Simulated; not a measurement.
Single-point calculation of Pt$_{31}$S$_{32}$ (part 2 of 2)

Pt$_{31}$S$_{32}$ (defect cell, 63 atoms in the cell); DFT PBE, scalar-relativistic, plane waves, PAW, spin-polarised; cutoff 420 eV, 1×1×1 k-mesh, Gaussian smearing of 0.05 eV, collinear spins. The structure derives from a Materials Project entry.

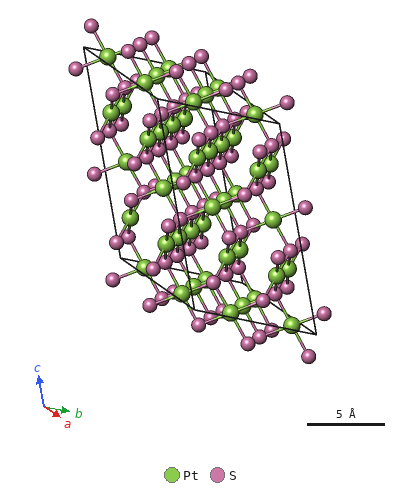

*The structure (ball-and-stick view of the cell of the calculation, seen at an oblique angle; bonded neighbours outside the cell are drawn too). An atom can appear more than once, as a periodic image.*

## Output, continued
```
--- Per-component energies (eV) ---
  E_band       = -9313.243498
  E_kinetic    = 23271.766954
  E_local      = -77899.709665  (includes V_loc(G=0)·N_el)
  E_nonlocal   = 7088.399896
  E_hartree    = 29781.313158
  E_xc         = -11238.340428
  E_vxc        = -12206.989090  (∫ρ·V_xc dr)
  E_paw        = -312295.946293  (= ΣΔE_a)
  E_vpaw       = -9129.344466  (= ΣTr[D̂ρ^β])
  E_aug_tail   = 0.005935  (compensation charges beyond the density's cutoff)
  E_ewald      = -75811.262765
  E_smearing   = -0.002104  (= −TS)
  E_closure    = 0.000000  (closes the sum)
  Σ components = -417103.775312   (vs F -417103.775312, Δ=0.00e0)
--- Forces (eV/Å), atoms counted from 1 ---
  atom   1  Pt    -0.00026247     0.00457756     0.00045703
  atom   2  Pt     0.00190002    -0.00044693    -0.00070482
  atom   3  Pt    -0.00089598    -0.00021465    -0.00089289
  atom   4  Pt     0.00063382     0.00218620     0.00032283
  atom   5  Pt    -0.00080353    -0.00071206     0.00015835
  atom   6  Pt    -0.00240487    -0.00045484    -0.00042972
  atom   7  Pt    -0.00073104    -0.00112956     0.00016017
  atom   8  Pt    -0.02608677    -0.00226082     0.00252705
  atom   9  Pt     0.00061449     0.00176354     0.00080144
  atom  10  Pt     0.02513800    -0.00286914    -0.00334084
  atom  11  Pt     0.00051071    -0.00218368    -0.00004381
  atom  12  Pt     0.00149396    -0.00096781     0.00011923
  atom  13  Pt    -0.00070169    -0.00076228    -0.00005649
  atom  14  Pt     0.00391705     0.00098873    -0.00071092
  atom  15  Pt     0.00000912    -0.00617598    -0.00012903
  atom  16  Pt    -0.00360813     0.00532435    -0.00076968
  atom  17  Pt     0.00085831    -0.00343938    -0.00018214
  atom  18  Pt    -0.00402375    -0.00925028    -0.00079657
  atom  19  Pt    -0.00496756     0.00805474    -0.00130964
  atom  20  Pt     0.00368510     0.00600278     0.00161664
  atom  21  Pt    -0.00055014    -0.00236907     0.00237112
  atom  22  Pt    -0.00156973    -0.00421476     0.00235095
  atom  23  Pt    -0.00139172    -0.00043343    -0.00150821
  atom  24  Pt     0.00330974     0.00258983     0.00093062
  atom  25  Pt    -0.00418091     0.00490326     0.00174037
  atom  26  Pt    -0.00318868    -0.00053055    -0.00165436
  atom  27  Pt     0.00317894    -0.00719190     0.00087725
  atom  28  Pt     0.00079928    -0.00539940     0.00098865
  atom  29  Pt     0.00285250     0.00565955     0.00050391
  atom  30  Pt     0.00323758     0.00208811    -0.00105148
  atom  31  Pt    -0.00051664    -0.00605310     0.00193369
  atom  32  S     -0.00029595     0.00246838    -0.00050537
  atom  33  S     -0.00266674    -0.00068310    -0.00176108
  atom  34  S      0.00378665     0.00064440    -0.00399803
  atom  35  S     -0.00532098     0.00055706     0.00250431
  atom  36  S      0.00001608     0.00305439    -0.00689114
  atom  37  S      0.00127620     0.00021672     0.00174810
  atom  38  S      0.00728687    -0.00015239    -0.00587050
  atom  39  S      0.00439575     0.00031561     0.00122955
  atom  40  S      0.00614407     0.00094360    -0.00075367
  atom  41  S     -0.00314296     0.00031170    -0.00546009
  atom  42  S      0.00157375    -0.00091454    -0.00357477
  atom  43  S      0.00231397    -0.00089238     0.00254742
  atom  44  S     -0.00306950     0.00013109     0.00427806
  atom  45  S     -0.00527653     0.00078567     0.00197117
  atom  46  S     -0.00148662    -0.00244171     0.00077291
  atom  47  S     -0.00116075     0.00271127    -0.00551847
  atom  48  S     -0.00042925     0.00192763     0.00000296
  atom  49  S      0.00018423     0.00325053     0.00579731
  atom  50  S     -0.00357558    -0.00049399    -0.00120302
  atom  51  S     -0.00597137     0.00016737    -0.00175453
  atom  52  S      0.00176128    -0.00120332     0.00145171
  atom  53  S      0.00082657     0.00289683     0.00034769
  atom  54  S      0.00633042    -0.00002485    -0.00056933
  atom  55  S     -0.00362609     0.00004638     0.00250530
  atom  56  S      0.00789382     0.00176511     0.00079625
  atom  57  S      0.00418219    -0.00084266    -0.00166891
  atom  58  S     -0.00284379     0.00216686     0.00330083
  atom  59  S      0.00160586    -0.00331869    -0.00019032
  atom  60  S      0.00253797     0.00030733     0.00626322
  atom  61  S     -0.00522127     0.00147218    -0.00240309
  atom  62  S     -0.00102283    -0.00206158    -0.00051342
  atom  63  S     -0.00326046    -0.00018964     0.00283979
  max |Σ_I F_I| component: 5.02e-7 eV/Å
--- Band table (eV) ---
  k-point 0 ↑: bands = ["-86.2827", "-86.2824", "-86.2820", "-86.2816", "-86.2813", "-86.2811", "-86.2811", "-86.2808", "-86.2367", "-86.2365", ... 188 levels left out ..., "6.3129", "6.3176", "6.3185", "6.3457", "6.3596", "6.4073", "6.4236", "6.4706", "6.5006", "6.5141", "6.5584", "6.5674", "6.5806", "6.5841", "6.5854", "6.5943", "6.5989", "6.5997", "6.6514", "6.6750", "6.6850", "6.6969", "6.7105", "6.7238", "6.7246", "6.8219", "6.8897", "6.9217", "6.9933",
      "7.1797", "7.4801", "7.6253", "7.7662", "7.8847", "7.9635", "8.0014", "8.0074", "8.0449", "8.0544", "8.0739", "8.0837", "8.1090", "8.1446", "8.1782", "8.2172", "8.2208", "8.2795", "8.3112", "8.3776", "8.3992", "8.5111", "8.6029", "8.7086", "8.7529", "8.8666", "8.9348", "8.9871", "8.9972", "8.9989", "9.0009", "9.0211", "9.0278", "9.0337", "9.0454", "9.0489", "9.0529", "9.0700", "9.0907", "9.0976",
      "9.1098", "9.1226", "9.1337", "9.1338", "9.1849", "9.2335", "9.2397", "9.2445", "9.2691", "9.2698", "9.2866", "9.3135", "9.3182", "9.3201", "9.3244", "9.3307", "9.3383", "9.4195", "9.4271", "9.4354", "9.4507", "9.5133", "9.5212", "9.5646", "9.5771", "9.5839", "9.5968", "9.6099", "9.6423", "9.6446", "9.6481", "9.6613", "9.6653", "9.6707", "9.6722", "9.6812", "9.6839", "9.6895", "9.7019", "9.7041",
      "9.7162", "9.7318", "9.7463", "9.7535", "9.7562", "9.7673", "9.7698", "9.7981", "9.8644", "9.8774", "9.8874", "9.9193", "9.9426", "9.9849", "10.0151", "10.0242", "10.0587", "10.0764", "10.0968", "10.1685", "10.2421", "10.2639", "10.2791", "10.3209", "10.3387", "10.3394", "10.3773", "10.4021", "10.4038", "10.4305", "10.4320", "10.4383", "10.4471", "10.4937", "10.5374", "10.5408", "10.5666", "10.5920", "10.6060", "10.6235",
      "10.6483", "10.6891", "10.7077", "10.7519", "10.7669", "10.8584", "10.8710", "10.9061", "10.9910", "11.0200", "11.0668", "11.0686", "11.0725", "11.0891", "11.1111", "11.1225", "11.1276", "11.2178", "11.4042", "11.4320", "11.4763", "11.5142", "11.5152", "11.5460", "11.6055", "11.6439", "11.8262", "11.8348", "12.0216", "12.4776", "13.2380", "13.2922", "13.3084", "13.3351", "13.3533", "13.3568", "13.3663", "13.3677", "13.3723", "13.3793",
      "13.3920", "13.4392", "13.6362", "13.6395", "13.7637", "13.9440", "13.9496", "13.9530", "14.0037", "14.0087", "14.0130"]
  k-point 0 ↓: bands = ["-86.2827", "-86.2824", "-86.2820", "-86.2816", "-86.2813", "-86.2811", "-86.2811", "-86.2808", "-86.2367", "-86.2365", ... 188 levels left out ..., "6.3129", "6.3176", "6.3185", "6.3457", "6.3596", "6.4073", "6.4236", "6.4706", "6.5006", "6.5141", "6.5584", "6.5674", "6.5806", "6.5841", "6.5854", "6.5943", "6.5989", "6.5997", "6.6514", "6.6750", "6.6850", "6.6969", "6.7105", "6.7238", "6.7246", "6.8219", "6.8897", "6.9217", "6.9933",
      "7.1797", "7.4801", "7.6253", "7.7662", "7.8847", "7.9635", "8.0014", "8.0074", "8.0449", "8.0544", "8.0739", "8.0837", "8.1090", "8.1446", "8.1782", "8.2172", "8.2208", "8.2795", "8.3112", "8.3776", "8.3992", "8.5111", "8.6029", "8.7086", "8.7529", "8.8666", "8.9348", "8.9871", "8.9972", "8.9989", "9.0009", "9.0211", "9.0278", "9.0337", "9.0454", "9.0489", "9.0529", "9.0700", "9.0907", "9.0976",
      "9.1098", "9.1226", "9.1337", "9.1338", "9.1849", "9.2335", "9.2397", "9.2445", "9.2691", "9.2698", "9.2866", "9.3135", "9.3182", "9.3201", "9.3244", "9.3307", "9.3383", "9.4195", "9.4271", "9.4354", "9.4507", "9.5133", "9.5212", "9.5646", "9.5771", "9.5839", "9.5968", "9.6099", "9.6423", "9.6446", "9.6481", "9.6613", "9.6653", "9.6707", "9.6722", "9.6812", "9.6839", "9.6895", "9.7019", "9.7041",
      "9.7162", "9.7318", "9.7463", "9.7535", "9.7562", "9.7673", "9.7698", "9.7981", "9.8644", "9.8774", "9.8874", "9.9193", "9.9426", "9.9849", "10.0151", "10.0242", "10.0587", "10.0764", "10.0968", "10.1685", "10.2421", "10.2639", "10.2791", "10.3209", "10.3387", "10.3394", "10.3773", "10.4021", "10.4038", "10.4305", "10.4320", "10.4383", "10.4471", "10.4937", "10.5374", "10.5408", "10.5666", "10.5920", "10.6060", "10.6235",
      "10.6483", "10.6891", "10.7077", "10.7519", "10.7669", "10.8584", "10.8710", "10.9061", "10.9910", "11.0200", "11.0668", "11.0686", "11.0725", "11.0891", "11.1111", "11.1225", "11.1276", "11.2178", "11.4042", "11.4320", "11.4763", "11.5142", "11.5152", "11.5460", "11.6055", "11.6439", "11.8262", "11.8348", "12.0216", "12.4776", "13.2380", "13.2922", "13.3084", "13.3351", "13.3533", "13.3568", "13.3663", "13.3677", "13.3723", "13.3793",
      "13.3920", "13.4392", "13.6362", "13.6395", "13.7637", "13.9440", "13.9496", "13.9530", "14.0037", "14.0087", "14.0130"]
--- Löwdin populations: 63 sites ---
  site symbol       q [e]    m [muB]
     0     Pt     17.7176    -0.0000
     1     Pt     17.7277    -0.0000
     2     Pt     17.7170     0.0000
     3     Pt     17.7157    -0.0000
     4     Pt     17.7194    -0.0000
     5     Pt     17.7205    -0.0000
     6     Pt     17.7194    -0.0000
     7     Pt     17.6955    -0.0000
     8     Pt     17.7157    -0.0000
     9     Pt     17.6958    -0.0000
    10     Pt     17.7205    -0.0000
    11     Pt     17.7277    -0.0000
    12     Pt     17.7170     0.0000
    13     Pt     17.7159    -0.0000
    14     Pt     17.7176    -0.0000
    15     Pt     17.6876    -0.0000
    16     Pt     17.7067     0.0000
    17     Pt     17.6877    -0.0000
    18     Pt     17.6876    -0.0000
    19     Pt     17.6875    -0.0000
    20     Pt     17.6875    -0.0000
    21     Pt     17.7067    -0.0000
    22     Pt     17.7067    -0.0000
    23     Pt     17.6875    -0.0000
    24     Pt     17.7067    -0.0000
    25     Pt     17.7067    -0.0000
    26     Pt     17.6876    -0.0000
    27     Pt     17.7067    -0.0000
    28     Pt     17.7067    -0.0000
    29     Pt     17.7067    -0.0000
    30     Pt     17.6876    -0.0000
    31      S      6.1240    -0.0000
    32      S      6.1168    -0.0000
    33      S      6.1091    -0.0000
    34      S      6.1408     0.0000
    35      S      6.1165    -0.0000
    36      S      6.1240     0.0000
    37      S      6.1405     0.0000
    38      S      6.1217    -0.0000
    39      S      6.1373     0.0000
    40      S      6.1091    -0.0000
    41      S      6.1166    -0.0000
    42      S      6.1240     0.0000
    43      S      6.1218    -0.0000
    44      S      6.1375    -0.0000
    45      S      6.1239     0.0000
    46      S      6.1167    -0.0000
    47      S      6.1239     0.0000
    48      S      6.1169    -0.0000
    49      S      6.1218    -0.0000
    50      S      6.1408     0.0000
    51      S      6.1166    -0.0000
    52      S      6.1240     0.0000
    53      S      6.1408     0.0000
    54      S      6.1092    -0.0000
    55      S      6.1374     0.0000
    56      S      6.1217    -0.0000
    57      S      6.1167    -0.0000
    58      S      6.1240     0.0000
    59      S      6.1092     0.0000
    60      S      6.1375    -0.0000
    61      S      6.1240     0.0000
    62      S      6.1168    -0.0000
  spilling = 0.006855 (of n_electrons = 750.000000)
--- Band densities, each state counted as filled ---
  window                                       electrons  max residual (eV)  cut levels
  e_range: [-0.7, -0.09]           10.000000 + 10.000000             3.3e-6           0
  e_range: [0.08, 0.69]              2.000000 + 2.000000             2.8e-6           0
  e_range: [0.52, 0.58]              1.000000 + 1.000000             1.9e-6           0
  e_range: [1.28, 2.17]            24.000000 + 24.000000             5.6e-6           0
  e_range: [2.52, 2.84]              4.000000 + 4.000000             5.1e-6           0
  e_range: [3.23, 3.66]              7.000000 + 7.000000             5.0e-6           0
```

## Summary

| quantity | value |
| --- | --- |
| outcome | converged |
| electrons treated | 750 |
| free energy | −417103.7753 eV |
| Fermi energy | 11.930 eV |
| gap on the k-point mesh | 0.19 eV |
| net moment of the cell | 0.00 μB |
| integrated absolute moment | 0.00 μB |
| largest force (length of the vector) | 0.026 eV/Å |
| wall time | 74 s (CPU time 8.6 min) |
| peak memory | 5.6 GiB |

## Notes

The mesh needn't hold the band edges, so the true gap of this method can differ. Spin–orbit coupling is left out, which matters for Pt. The k-point mesh may be coarse for a cell of this size, so the results may not be converged.

Hardware: 8 threads of Intel Xeon 6975P-C (Granite Rapids). The host was shared, and the program was a development build.
